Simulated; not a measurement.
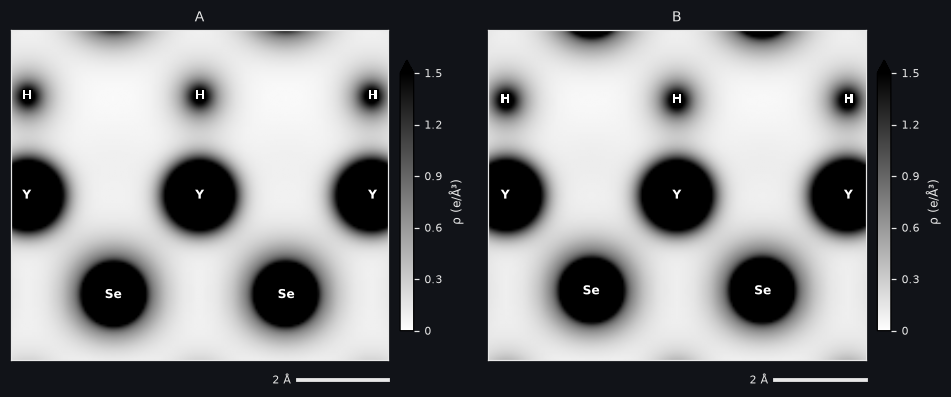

YHSe. The valence pseudo-density of two cells that differ in size and shape, on the (110) plane of each (indices in the axes of the calculation cell), at one length scale and on one colour scale; one has 14.8 and the other 16.1 Å³ an atom.

The calculation used DFT PBEsol, scalar-relativistic, plane waves, PAW.

The density is the valence pseudo-density of a PAW calculation; it isn't the true density close to the nuclei.

**Which is the denser cell? Describe the effect of the change.**

Panel B is the smaller cell, by 8 % in volume. From the larger cell to the smaller, Y–Se goes from 2.92 to 2.85 Å, and the density at its midpoint from 0.23 to 0.26 e/Å³; Y–H goes from 2.20 to 2.12 Å, and the density at its midpoint from 0.38 to 0.47 e/Å³; the pressure goes from −0.4 to 9 GPa; the Kohn–Sham gap goes from 1.2 eV to 1.6 eV.

Time and hardware: of two timed runs behind this (PBEsol single point; inputs of 3 atoms), the shorter took 11 s of wall time and the longer 12 s, on one thread (processor not recorded). The program was a development build.
